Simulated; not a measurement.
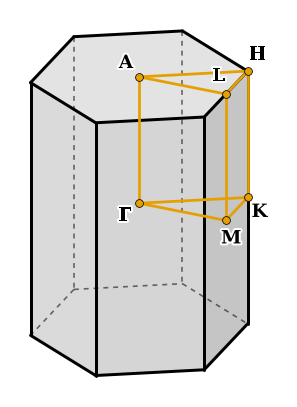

For LaB2Rh3, the input geometry of an electronic-structure calculation (not necessarily at equilibrium): the figure shows the first Brillouin zone with its special points and a band path. Symmetry computed with spglib at a tolerance of 0.002 Å; standard conventional cell.

Labels and path follow the convention of Hinuma et al. (2017), as computed by seekpath.

Question: Name the Bravais lattice of the crystal.

Answer: A primitive hexagonal lattice (hP; extended symbol hP2). The zone is a hexagonal prism in its combinatorial type: 8 faces (6 with 4 edges, 2 with 6 edges), 18 edges, 12 vertices.

Question: Write the standard path through the labelled points.

Answer: Γ–M–K–Γ–A–L–H–A | L–M | H–K

Timing: the run behind this (6 atoms in its input) took 1.9 min of wall time on 2 threads of Arm Neoverse V1. The host was shared with other jobs. The program was a development build.
